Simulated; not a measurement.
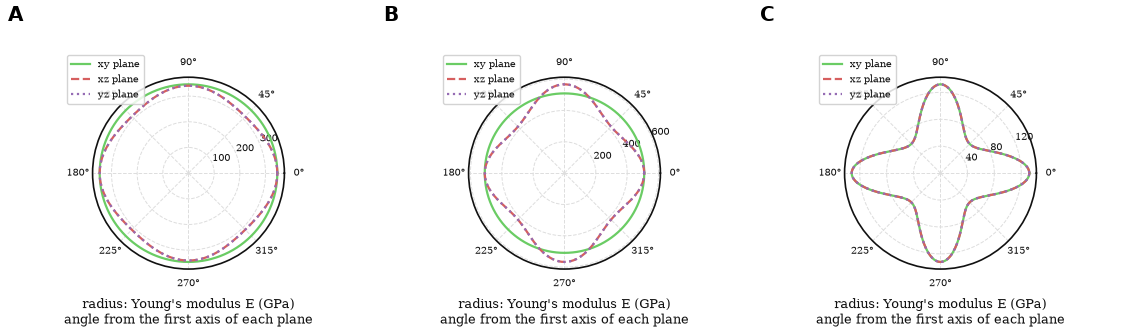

Each panel shows the Young's modulus as a function of direction in the xy, xz and yz planes for one of these solids: AlN, P6_3mc (No. 186), 10.5 Å³/atom; SiC, P6_3mc (No. 186), 10.3 Å³/atom; SnSe, Fm-3m (No. 225), 27.3 Å³/atom.

Method: plane-wave DFT, no spin polarisation; elastic constants in Voigt order on the axes of the given cell. Level: r2SCAN.

> Which panel belongs to which solid?

A is AlN (E along x, y, z: 346, 346, 340 GPa); B is SiC (E along x, y, z: 509, 509, 567 GPa); C is SnSe (E along x, y, z: 132, 132, 132 GPa).

Time and hardware: 3 timed runs behind this (r2SCAN elastic-constant) took 19 to 78 s of wall time each, on 2 threads of Arm Neoverse V1 or Arm Neoverse V2. Shared hosts; development build.
